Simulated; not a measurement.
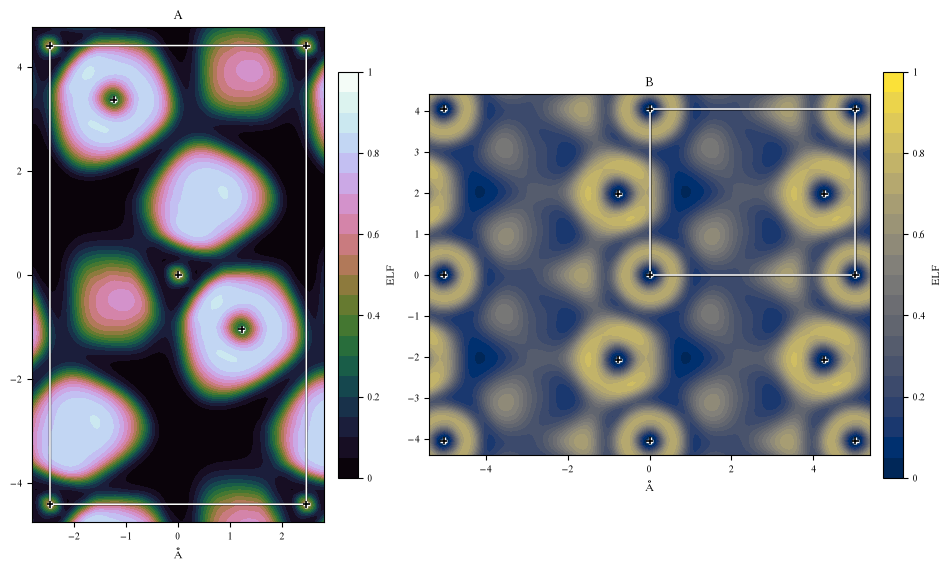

The electron localisation function of 2 systems, each on a plane through atoms (crosses mark nuclei in the plane).

The calculation used DFT r2SCAN, scalar-relativistic, plane waves, PAW.

System 1: WC, the (011) plane of the conventional cell. Space group Cm; changed on purpose from its base cell (all C atoms moved -0.100 Å, as atom 2 towards its neighbour atom 1 (W) at 2.192 A); not relaxed (largest force 1.5 eV/Å); computed pressure about 6 GPa in this cell.

```xyz
4
Lattice="4.3508 2.5119 0.0000 -1.4503 2.5119 0.0000 0.0000 0.0000 2.8290" Properties=species:S:1:pos:R:3 pbc="T T T"
W     0.0000    0.0000    0.0000
W     1.4503    2.5119    0.0000
C     1.5164    0.8755    1.4790
C     2.9667    3.3874    1.4790
```

System 2: SiO₂, the (001) plane of the conventional cell. Space group C222₁; a cell that goes back to a database of computed crystals (as listed there, or changed since), not necessarily the ambient phase.

```
Si O
1.0
    -4.92781    0.00000    0.02332
    -0.03945    0.00000   -8.81700
     0.00000   -8.20222    0.00000
Si O
8 16
Direct
  0.59129 0.83618 0.56285
  0.09129 0.33618 0.56285
  0.90844 0.66355 0.06285
  0.40844 0.16355 0.06285
  0.09130 0.66383 0.43715
  0.59130 0.16383 0.43715
  0.40843 0.83590 0.93715
  0.90843 0.33590 0.93715
  0.33985 0.78202 0.45100
  0.83985 0.28202 0.45100
  0.15988 0.71771 0.95100
  0.65988 0.21771 0.95100
  0.19244 0.50006 0.50014
  0.69244 0.00006 0.50014
  0.65991 0.78166 0.04888
  0.15991 0.28166 0.04888
  0.99992 0.65393 0.25000
  0.49992 0.15393 0.25000
  0.30729 0.99966 0.00014
  0.80729 0.49966 0.00014
  0.83982 0.71807 0.54888
  0.33982 0.21807 0.54888
  0.49980 0.84580 0.75000
  0.99980 0.34580 0.75000
```

Which map belongs to which system?

Panel A is system 2, SiO₂: the plane holds Si and O. Si–O (1.61 Å): the ELF peaks at about 0.85 between the atoms, as expected for a polar covalent bond. Panel B is system 1, WC: the plane holds W and C. W–C (2.12 Å): the ELF peaks at about 0.80 in the valence shell of C, 0.7 Å from its nucleus, and is about 0.35 at the midpoint.

Wall-clock times: r2SCAN cell relaxation (12 atoms), 80 s on 2 threads of Intel Xeon Platinum 8488C (Sapphire Rapids); r2SCAN single point (2 atoms), 1.9 min on one thread of Intel Xeon Platinum 8259CL (Skylake/Cascade Lake). Launch command of the longer: `dft run input.yaml --threads 1 --pin off --max-ram 2560MiB --backend cpu --events-out ev --progress --plain --runs-dir out`. The times give a sense of scale, and aren't a controlled comparison. The hosts were shared, and the program was a development build.
